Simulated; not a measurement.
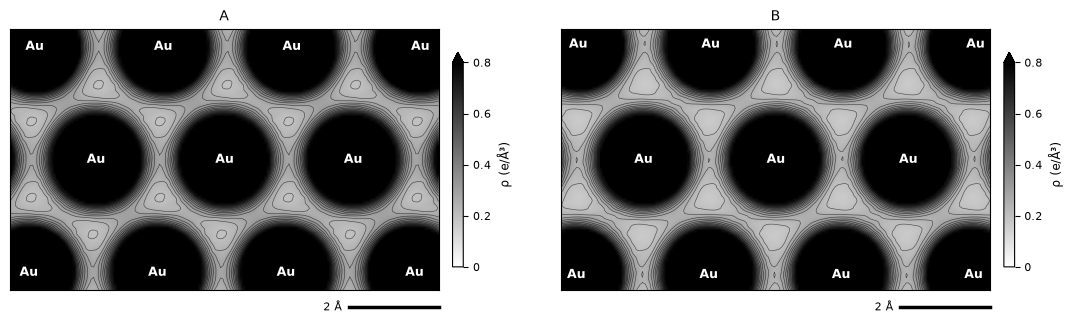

Au. The valence electron density of two cells that differ in size and shape, on the (010) plane of each (indices in the axes of the calculation cell), at one length scale and on one colour scale; one has 17.1 and the other 18.4 Å³ an atom.

Space group I4/mmm; computed without spin polarisation.

Method: DFT PBE, scalar-relativistic, plane waves, PAW.

The density is the valence pseudo-density of a PAW calculation; it isn't the true density close to the nuclei.

The larger cell:

```xyz
1
Lattice="0.0000 2.1069 2.0762 2.1069 0.0000 2.0762 2.1069 2.1069 0.0000" Properties=species:S:1:pos:R:3 pbc="T T T"
Au    0.0000    0.0000    0.0000
```

The smaller cell: a = 2.872 Å, b = 2.872 Å, c = 2.936 Å, α = 59.26°, β = 59.26°, γ = 61.49°.

> Which panel shows the smaller cell, and what does the compression change?

Panel A is the smaller cell, by 7 % in volume. From the larger cell to the smaller, the shortest Au–Au contact goes from 2.96 to 2.87 Å, and the density at its midpoint from 0.25 to 0.29 e/Å³; the pressure goes from −3.3 to 8 GPa.

Cost: of two timed runs behind this (PBE single point), the shorter needed 5.3 s of wall time and the longer 5.7 s, on one thread of Intel Xeon 6975P-C (Granite Rapids). The hosts were shared with other jobs. The program was a development build.
